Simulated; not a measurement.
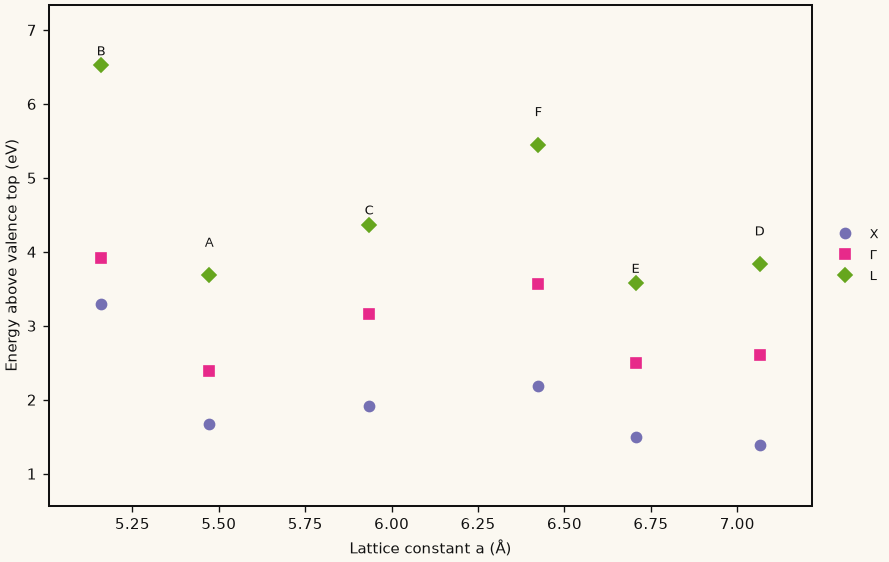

Lowest conduction level at each named k point, counted from the valence-band top at Γ, for six rocksalt crystals against the lattice constant, each in a cell relaxed with r2SCAN. All by the program with PBE, with spin-orbit coupling, no moments; potentials: built-in PAW set.

> Which letter is which compound? They are BaS, MgSe, CaSe, SrO, BaTe and SrTe.

A is MgSe; B is SrO; C is CaSe; D is BaTe; E is SrTe; F is BaS.

> Does the value at Γ follow the lattice constant?

No: there is no clear trend (correlation −0.44). More than one element changes from compound to compound, so size isn't the only cause. The lowest value is 2.39 eV (MgSe) and the highest 3.91 eV (SrO).

> With the valence top at Γ, which of these have their lowest conduction level there too?

Not one of them; SrO has it at X, MgSe has it at X, CaSe has it at X, BaS has it at X, SrTe has it at X and BaTe has it at X.

| compound | a (Å) | k mesh | X (eV) | Γ (eV) | L (eV) |
| --- | --- | --- | --- | --- | --- |
| SrO | 5.160 | 8×8×8 | 3.30 | 3.91 | 6.52 |
| MgSe | 5.473 | 8×8×8 | 1.67 | 2.39 | 3.68 |
| CaSe | 5.935 | 8×8×8 | 1.92 | 3.16 | 4.37 |
| BaS | 6.424 | 8×8×8 | 2.19 | 3.56 | 5.45 |
| SrTe | 6.706 | 6×6×6 | 1.49 | 2.50 | 3.58 |
| BaTe | 7.065 | 6×6×6 | 1.39 | 2.61 | 3.84 |

LDA, GGA and most meta-GGA functionals understate gaps.

Timing: 6 timed runs behind this (inputs of 2 atoms) took 1.6 to 14 s of wall time each (median 9.8 s), on 2 threads of various AMD EPYC, Arm Neoverse and Intel Xeon processors (where recorded). Launch command of the longest: `dft run input.yaml --threads 2 --pin off --max-ram 2211MiB --backend cpu --events-out ev --progress --plain --runs-dir out`. Some hosts were shared, so the times are rough. The program was a development build.
